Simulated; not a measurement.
**A Fermi-surface study of ZnPt (P4/mmm)**

Input

```yaml
crystal:
  lattice:
    - [2.864, 0.0, 0.0]
    - [0.0, 2.864, 0.0]
    - [0.0, 0.0, 3.51]
  atoms:
    - { symbol: Zn, position: [0.5, 0.5, 0.5] }
    - { symbol: Pt, position: [0.0, 0.0, 0.0] }
basis:
  ecutwfc: 420
kpoints:
  mp_grid: { grid: [14, 14, 12] }
hamiltonian:
  xc: pbe
  pseudopotentials: { kind: paw }
scf:
  occupations: { method: gaussian, width: 0.05 }
output:
  forces: true
  eigenvalues: true
  eigenstates:
    nscf_kmesh: { grid: [24, 24, 20] }
    top_band: c6
    de_dk: true
    localisation: true
  stress: true
checkpoint:
  write: ck
  compress: false
  write_wavefunctions: false
  write_every: 100000
```

Run with:

```sh
dft run input.yaml --threads 1 --pin off --max-ram 3072MiB --backend cpu --events-out ev --progress --plain --runs-dir out
```

All numbers here come from an electronic-structure code, DFT PBE, scalar-relativistic, plane waves, PAW; levels and slopes on a dense k mesh at the converged density. No spin polarisation. k mesh for the levels: 24×24×20. Unrelaxed database geometry.

Part 1: The sheets

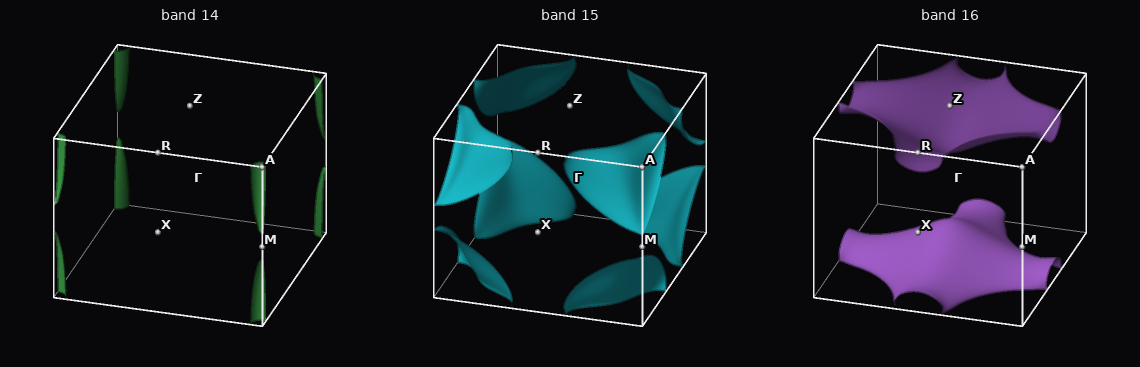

Fermi surface of this crystal. Each panel holds one band. The brighter face of a sheet looks towards empty states.

Describe the Fermi surface sheet by sheet.

Answer. Three bands cross the Fermi level; this is a three-dimensional metal.

Band 14: one hole pocket centred at A (0.63 % of the zone).
Band 15: one hole pocket centred at A (13 % of the zone).
Band 16: an open sheet between a empty part that runs through the repeated zones in all directions and a filled one that does so in two.
A pocket cut by a face of the zone is counted once with the part on the opposite face.

How large are the density of states and the plasma frequency?

Answer. The density of states at the Fermi level is 0.45 states/eV per primitive cell. The intraband plasma frequencies along the cartesian axes x, y and z of the cell as given are 6.5, 6.5 and 8.5 eV.

Part 2: Cuts and bands

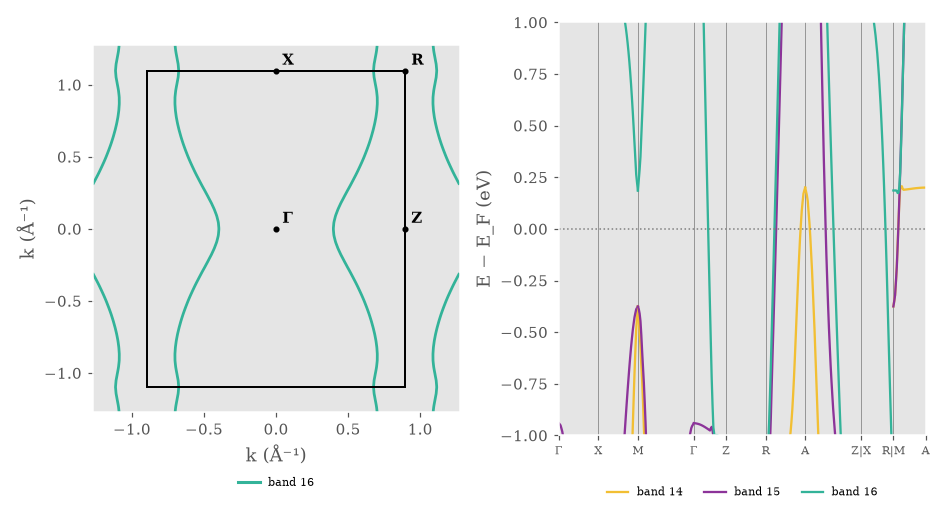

This crystal: cut through the Fermi surface in the plane through Γ, Z and R, and the bands that cross the Fermi level.

For each band, read its level at the labelled points (eV from the Fermi level).

Answer.
```tsv
band	Γ	Z	M	A	R	X
band 14	below	below	−0.38	+0.20	below	below
band 15	−0.94	below	−0.38	above	below	below
band 16	above	below	+0.19	above	below	above
```

Negative values are filled states; "above" and "below" lie outside the plotted window.

Part 3: Speeds

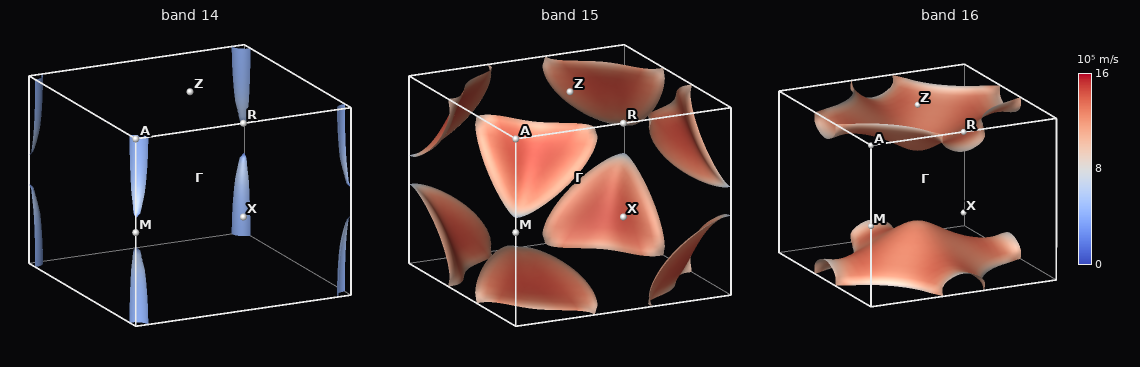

Fermi surface of this crystal, coloured by the Fermi speed.

How fast are the electrons on each sheet?

Answer. Band 14: 4.3 to 6.8 × 10⁵ m/s over most of the sheet, 5.2 × 10⁵ m/s on average over states. Band 15: 9.5 to 14 × 10⁵ m/s over most of the sheet, 12 × 10⁵ m/s on average over states. Band 16: 9.0 to 13 × 10⁵ m/s over most of the sheet, 12 × 10⁵ m/s on average over states.

Spin-orbit coupling is left out; with Pt it can split, shift or remove sheets. Necks and pockets thinner than about two mesh steps aren't resolved, so separate pockets may in truth be joined.

Time for the whole run: 27 s on 1 thread of Arm Neoverse V2 (shared host), peak memory 0.53 GiB.
